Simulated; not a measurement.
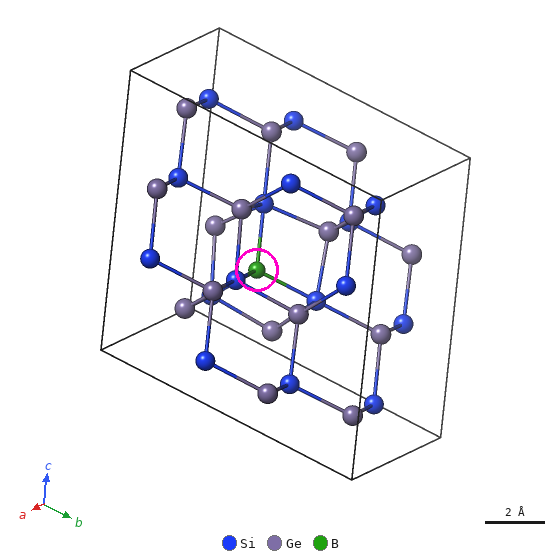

Ball-and-stick model, viewed slightly off an axis. Thin lines show the supercell, with boundary atoms drawn in all their periodic places. The host is SiGe, in a cell of 32 sites, and the cell is neutral. A ring marks the defect's site.

Q: Identify the point defect.

A: An interstitial boron atom. It is bonded to four Si in a tetrahedral arrangement at about 2.3 Å.

Results below were computed with DFT PBE, scalar-relativistic, plane waves, PAW; the settings were a plane-wave cutoff of 420 eV, 2×2×2 k-points, Gaussian smearing of 0.01 eV, collinear spins.

Q: Is there a net moment in the defective cell?

A: Yes, 1.0 μB in the cell.

The atoms were relaxed in the host's cell with the program, DFT PBE, scalar-relativistic, plane waves, PAW.

Run time: the PBE relaxation behind this (33 atoms in its input) took 2.2 min on 4 threads (processor not recorded). The program was a development build.
